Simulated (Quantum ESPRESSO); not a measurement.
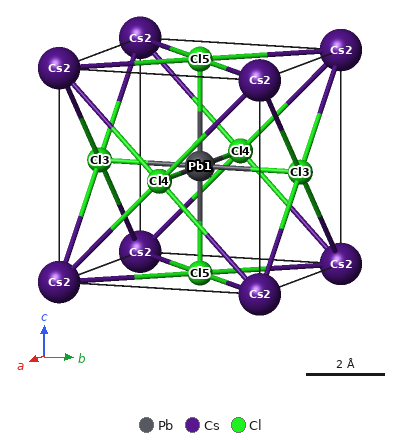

Figure 1. The structure as given in the input (ball-and-stick view of the cell of the calculation, seen slightly off an axis; atoms are numbered from 1 in the order of the input).

**Electronic-structure run of CsPbCl₃**

System: CsPbCl₃ (Pm-3m, 5 atoms in the cell).
Method: Kohn-Sham DFT of a periodic cell, r2SCAN, SG15 PBE 1.2 (Quantum ESPRESSO 7.5).

The structure derives from an entry of the Crystallography Open Database. The run did not end well.

The input:
```
&CONTROL
  calculation = 'scf'
  prefix = 'pwscf'
  outdir = './tmp'
  pseudo_dir = './pseudo'
  tprnfor = .true.
  tstress = .true.
  disk_io = 'low'
/
&SYSTEM
  ibrav = 0
  nat = 5
  ntyp = 3
  ecutwfc = 58
  nbnd = 31
  input_dft = 'r2scan'
  occupations = 'smearing'
  smearing = 'fd'
  degauss = 0.00367493
  nosym = .true.
/
&ELECTRONS
  conv_thr = 1d-08
  electron_maxstep = 120
  mixing_beta = 0.5
/
ATOMIC_SPECIES
Pb   207.2000 Pb_ONCV_PBE-1.2.upf
Cs   132.9055 Cs_ONCV_PBE-1.2.upf
Cl    35.4500 Cl_ONCV_PBE-1.2.upf
CELL_PARAMETERS angstrom
   5.6050000000    0.0000000000    0.0000000000
   0.0000000000    5.6050000000    0.0000000000
   0.0000000000    0.0000000000    5.6050000000
ATOMIC_POSITIONS crystal
Pb     0.5000000000    0.5000000000    0.5000000000
Cs     0.0000000000    0.0000000000    0.0000000000
Cl     0.5000000000    0.0000000000    0.5000000000
Cl     0.0000000000    0.5000000000    0.5000000000
Cl     0.5000000000    0.5000000000    0.0000000000
K_POINTS automatic
5 5 5 0 0 0
```

Run on 2 threads of Arm Neoverse V1, 24 GiB of memory available, shared host.

Launched with:
```bash
OMP_NUM_THREADS=1 mpirun -n 2 pw.x -nk 2 -in pw.in > pw.out
```

Log:
```
This program is part of the open-source Quantum ESPRESSO suite
     for quantum simulation of materials; please cite
         "P. Giannozzi et al., J. Phys.:Condens. Matter 21 395502 (2009);
         "P. Giannozzi et al., J. Phys.:Condens. Matter 29 465901 (2017);
         "P. Giannozzi et al., J. Chem. Phys. 152 154105 (2020);
          URL
     in publications or presentations arising from this work. More details at

     IMPORTANT: XC functional enforced from input :
     Exchange-correlation= R2SCAN
                           (   0   0   0   0   0 497 498)
     Any further DFT definition will be discarded
     Please, verify this is what you really want

     K-points division:     npool     =       2
     Subspace diagonalization in iterative solution of the eigenvalue problem:
     a serial algorithm will be used

     G-vector sticks info
     --------------------
     sticks:   dense  smooth     PW     G-vecs:    dense   smooth      PW
     Sum        2077    2077    577                71015    71015   10395

     Using Slab Decomposition

     bravais-lattice index     =            0
     lattice parameter (alat)  =      10.5919  a.u.
     unit-cell volume          =    1188.2928 (a.u.)^3
     number of atoms/cell      =            5
     number of atomic types    =            3
     number of electrons       =        44.00
     number of Kohn-Sham states=           31
     kinetic-energy cutoff     =      58.0000  Ry
     charge density cutoff     =     232.0000  Ry
     scf convergence threshold =      1.0E-08
     mixing beta               =       0.5000
     number of iterations used =            8  plain     mixing
     Exchange-correlation= R2SCAN
                           (   0   0   0   0   0 497 498)

     celldm(1)=  10.591915  celldm(2)=   0.000000  celldm(3)=   0.000000
     celldm(4)=   0.000000  celldm(5)=   0.000000  celldm(6)=   0.000000

     crystal axes: (cart. coord. in units of alat)
               a(1) = (   1.000000   0.000000   0.000000 )
               a(2) = (   0.000000   1.000000   0.000000 )
               a(3) = (   0.000000   0.000000   1.000000 )

     reciprocal axes: (cart. coord. in units 2 pi/alat)
               b(1) = (  1.000000  0.000000  0.000000 )
               b(2) = (  0.000000  1.000000  0.000000 )
               b(3) = (  0.000000  0.000000  1.000000 )

     PseudoPot. # 1 for Pb read from file:
     Pb_ONCV_PBE-1.2.upf
     Pseudo is Norm-conserving, Zval = 14.0
     Generated using ONCVPSP code by D. R. Hamann
     Using radial grid of  602 points,  8 beta functions with:
                l(1) =   0
                l(2) =   0
                l(3) =   1
                l(4) =   1
                l(5) =   2
                l(6) =   2
                l(7) =   3
                l(8) =   3

     PseudoPot. # 2 for Cs read from file:
     Cs_ONCV_PBE-1.2.upf
     Pseudo is Norm-conserving, Zval =  9.0
     Generated using ONCVPSP code by D. R. Hamann
     Using radial grid of  602 points,  6 beta functions with:
                l(1) =   0
                l(2) =   0
                l(3) =   1
                l(4) =   1
                l(5) =   2
                l(6) =   2

     PseudoPot. # 3 for Cl read from file:
     Cl_ONCV_PBE-1.2.upf
     Pseudo is Norm-conserving, Zval =  7.0
     Generated using ONCVPSP code by D. R. Hamann
     Using radial grid of  602 points,  4 beta functions with:
                l(1) =   0
                l(2) =   0
                l(3) =   1
                l(4) =   1

     atomic species   valence    mass     pseudopotential
     Pb               14.00   207.20000     Pb( 1.00)
     Cs                9.00   132.90550     Cs( 1.00)
     Cl                7.00    35.45000     Cl( 1.00)

     No symmetry found

   Cartesian axes

     site n.     atom                  positions (alat units)
         1        Pb     tau(   1) = (   0.5000000   0.5000000   0.5000000  )
         2        Cs     tau(   2) = (   0.0000000   0.0000000   0.0000000  )
         3        Cl     tau(   3) = (   0.5000000   0.0000000   0.5000000  )
         4        Cl     tau(   4) = (   0.0000000   0.5000000   0.5000000  )
         5        Cl     tau(   5) = (   0.5000000   0.5000000   0.0000000  )

     number of k points=    63  Fermi-Dirac smearing, width (Ry)=  0.0037
                       cart. coord. in units 2pi/alat
        k(    1) = (   0.0000000   0.0000000   0.0000000), wk =   0.0160000
        k(    2) = (   0.0000000   0.0000000   0.2000000), wk =   0.0320000
        k(    3) = (   0.0000000   0.0000000   0.4000000), wk =   0.0320000
        k(    4) = (   0.0000000   0.2000000   0.0000000), wk =   0.0320000
        k(    5) = (   0.0000000   0.2000000   0.2000000), wk =   0.0320000
        k(    6) = (   0.0000000   0.2000000   0.4000000), wk =   0.0320000
        k(    7) = (   0.0000000   0.2000000  -0.4000000), wk =   0.0320000
        k(    8) = (   0.0000000   0.2000000  -0.2000000), wk =   0.0320000
        k(    9) = (   0.0000000   0.4000000   0.0000000), wk =   0.0320000
        k(   10) = (   0.0000000   0.4000000   0.2000000), wk =   0.0320000
        k(   11) = (   0.0000000   0.4000000   0.4000000), wk =   0.0320000
        k(   12) = (   0.0000000   0.4000000  -0.4000000), wk =   0.0320000
        k(   13) = (   0.0000000   0.4000000  -0.2000000), wk =   0.0320000
        k(   14) = (   0.2000000   0.0000000   0.0000000), wk =   0.0320000
        k(   15) = (   0.2000000   0.0000000   0.2000000), wk =   0.0320000
        k(   16) = (   0.2000000   0.0000000   0.4000000), wk =   0.0320000
        k(   17) = (   0.2000000   0.0000000  -0.4000000), wk =   0.0320000
        k(   18) = (   0.2000000   0.0000000  -0.2000000), wk =   0.0320000
        k(   19) = (   0.2000000   0.2000000   0.0000000), wk =   0.0320000
        k(   20) = (   0.2000000   0.2000000   0.2000000), wk =   0.0320000
        k(   21) = (   0.2000000   0.2000000   0.4000000), wk =   0.0320000
        k(   22) = (   0.2000000   0.2000000  -0.4000000), wk =   0.0320000
        k(   23) = (   0.2000000   0.2000000  -0.2000000), wk =   0.0320000
        k(   24) = (   0.2000000   0.4000000   0.0000000), wk =   0.0320000
        k(   25) = (   0.2000000   0.4000000   0.2000000), wk =   0.0320000
        k(   26) = (   0.2000000   0.4000000   0.4000000), wk =   0.0320000
        k(   27) = (   0.2000000   0.4000000  -0.4000000), wk =   0.0320000
        k(   28) = (   0.2000000   0.4000000  -0.2000000), wk =   0.0320000
        k(   29) = (   0.2000000  -0.4000000   0.0000000), wk =   0.0320000
        k(   30) = (   0.2000000  -0.4000000   0.2000000), wk =   0.0320000
        k(   31) = (   0.2000000  -0.4000000   0.4000000), wk =   0.0320000
        k(   32) = (   0.2000000  -0.4000000  -0.4000000), wk =   0.0320000
        k(   33) = (   0.2000000  -0.4000000  -0.2000000), wk =   0.0320000
        k(   34) = (   0.2000000  -0.2000000   0.0000000), wk =   0.0320000
        k(   35) = (   0.2000000  -0.2000000   0.2000000), wk =   0.0320000
        k(   36) = (   0.2000000  -0.2000000   0.4000000), wk =   0.0320000
        k(   37) = (   0.2000000  -0.2000000  -0.4000000), wk =   0.0320000
        k(   38) = (   0.2000000  -0.2000000  -0.2000000), wk =   0.0320000
        k(   39) = (   0.4000000   0.0000000   0.0000000), wk =   0.0320000
        k(   40) = (   0.4000000   0.0000000   0.2000000), wk =   0.0320000
        k(   41) = (   0.4000000   0.0000000   0.4000000), wk =   0.0320000
        k(   42) = (   0.4000000   0.0000000  -0.4000000), wk =   0.0320000
        k(   43) = (   0.4000000   0.0000000  -0.2000000), wk =   0.0320000
        k(   44) = (   0.4000000   0.2000000   0.0000000), wk =   0.0320000
        k(   45) = (   0.4000000   0.2000000   0.2000000), wk =   0.0320000
        k(   46) = (   0.4000000   0.2000000   0.4000000), wk =   0.0320000
        k(   47) = (   0.4000000   0.2000000  -0.4000000), wk =   0.0320000
        k(   48) = (   0.4000000   0.2000000  -0.2000000), wk =   0.0320000
        k(   49) = (   0.4000000   0.4000000   0.0000000), wk =   0.0320000
        k(   50) = (   0.4000000   0.4000000   0.2000000), wk =   0.0320000
        k(   51) = (   0.4000000   0.4000000   0.4000000), wk =   0.0320000
        k(   52) = (   0.4000000   0.4000000  -0.4000000), wk =   0.0320000
        k(   53) = (   0.4000000   0.4000000  -0.2000000), wk =   0.0320000
        k(   54) = (   0.4000000  -0.4000000   0.0000000), wk =   0.0320000
        k(   55) = (   0.4000000  -0.4000000   0.2000000), wk =   0.0320000
        k(   56) = (   0.4000000  -0.4000000   0.4000000), wk =   0.0320000
        k(   57) = (   0.4000000  -0.4000000  -0.4000000), wk =   0.0320000
        k(   58) = (   0.4000000  -0.4000000  -0.2000000), wk =   0.0320000
        k(   59) = (   0.4000000  -0.2000000   0.0000000), wk =   0.0320000
        k(   60) = (   0.4000000  -0.2000000   0.2000000), wk =   0.0320000
        k(   61) = (   0.4000000  -0.2000000   0.4000000), wk =   0.0320000
        k(   62) = (   0.4000000  -0.2000000  -0.4000000), wk =   0.0320000
        k(   63) = (   0.4000000  -0.2000000  -0.2000000), wk =   0.0320000

     Dense  grid:    71015 G-vectors     FFT dimensions: (  54,  54,  54)

     WARNING: libxc functional with ID  497 depends
      on external parameters: check the user_guide of
      QE if you need to modify them or to check their
      default values.

     WARNING: libxc functional with ID  498 depends
      on external parameters: check the user_guide of
      QE if you need to modify them or to check their
      default values.

     Initial potential from superposition of free atoms

     starting charge      43.4937, renormalised to      44.0000
     Starting wfcs are random

     Self-consistent Calculation

     iteration #  1     ecut=    58.00 Ry     beta= 0.50
     Davidson diagonalization with overlap
     ethr =  1.00E-02,  avg # of iterations = 10.3

     total energy              =    -243.76542693 Ry
     estimated scf accuracy    <      10.10645652 Ry

     iteration #  2     ecut=    58.00 Ry     beta= 0.50
     Davidson diagonalization with overlap
     ethr =  1.00E-02,  avg # of iterations =  1.0

     total energy              =    -243.89792486 Ry
     estimated scf accuracy    <       3.09052460 Ry

     iteration #  3     ecut=    58.00 Ry     beta= 0.50
     Davidson diagonalization with overlap
     ethr =  7.02E-03,  avg # of iterations =  1.0

     total energy              =    -243.90913257 Ry
     estimated scf accuracy    <       0.01239038 Ry

     iteration #  4     ecut=    58.00 Ry     beta= 0.50
     Davidson diagonalization with overlap
     ethr =  2.82E-05,  avg # of iterations =  6.7

     total energy              =    -243.91085349 Ry
     estimated scf accuracy    <       0.00062077 Ry

     iteration #  5     ecut=    58.00 Ry     beta= 0.50
     Davidson diagonalization with overlap
     ethr =  1.41E-06,  avg # of iterations =  4.5

     total energy              =    -243.91103777 Ry
     estimated scf accuracy    <       0.00014711 Ry

     iteration #  6     ecut=    58.00 Ry     beta= 0.50
     Davidson diagonalization with overlap
     ethr =  3.34E-07,  avg # of iterations =  2.0

     total energy              =    -243.91107904 Ry
     estimated scf accuracy    <       0.00002394 Ry

     iteration #  7     ecut=    58.00 Ry     beta= 0.50
     Davidson diagonalization with overlap
     ethr =  5.44E-08,  avg # of iterations =  2.0

     total energy              =    -243.91108460 Ry
     estimated scf accuracy    <       0.00000230 Ry

     iteration #  8     ecut=    58.00 Ry     beta= 0.50
     Davidson diagonalization with overlap
     ethr =  5.22E-09,  avg # of iterations =  3.0

     total energy              =    -243.91108642 Ry
     estimated scf accuracy    <       0.00000069 Ry

     iteration #  9     ecut=    58.00 Ry     beta= 0.50
     Davidson diagonalization with overlap
```

What the run reported:

| quantity | value |
| --- | --- |
| outcome | stopped at the time limit |
| space group (tolerance 0.01 Å) | Pm-3m (221) |
| wall time | 9 min |
| peak memory | 0.1 GiB |

What went wrong:

The run was cut off by its time limit, so the output is incomplete. Further notes kept with the run: potentials made for another functional; this file of Cl or I parts from the other sets. Points of doubt noted for this run: potentials made for another functional; this file of cl or i parts from the other sets.
